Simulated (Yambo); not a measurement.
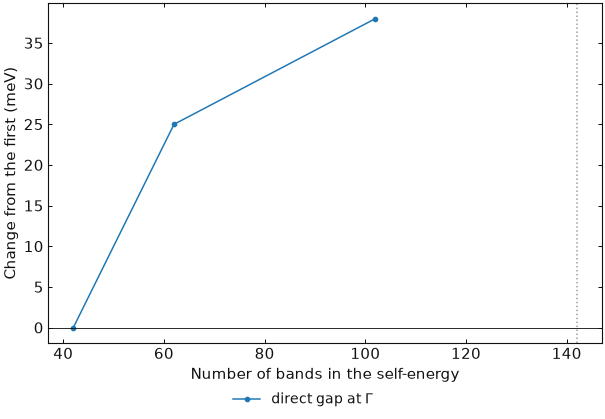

G0W0 gaps of zincblende CdTe, space group F-43m, 2 atoms in the primitive cell (cubic a = 6.410 Å) as the number of bands in the self-energy is raised, all else fixed. Method: PBEsol, PseudoDojo 0.4 SR PBEsol stringent, no spin polarisation, no spin-orbit coupling, 4×4×4 k mesh, 1633 eV cutoff, fixed occupations (Yambo 5.3.0).

| number of bands in the self-energy | direct gap at Γ (eV) |
| --- | --- |
| 42 | 1.634 |
| 62 | 1.659 |
| 102 | 1.672 |

Question: Estimate the values at 142 (dotted line), and the limit.

Answer: Lines in 1/N (N being the number of bands in the self-energy) through the last three points give 1.681 eV for the direct gap at Γ. The run gives 1.688 eV. The same form through the last three runs, this one included, points to 1.71 eV in the limit of this setting.

The k mesh is coarse (spacing up to 0.42 Å⁻¹), so the values aren't converged. Spin-orbit coupling is left out, which matters for Te. The settings that aren't varied aren't converged either.

Run times: 4 timed runs behind this (inputs of 2 atoms) took 52 s to 2.4 min of wall time each, on one thread of Arm Neoverse V1. The hosts were shared, so the times are rough. The ground-state runs before Yambo's aren't counted.
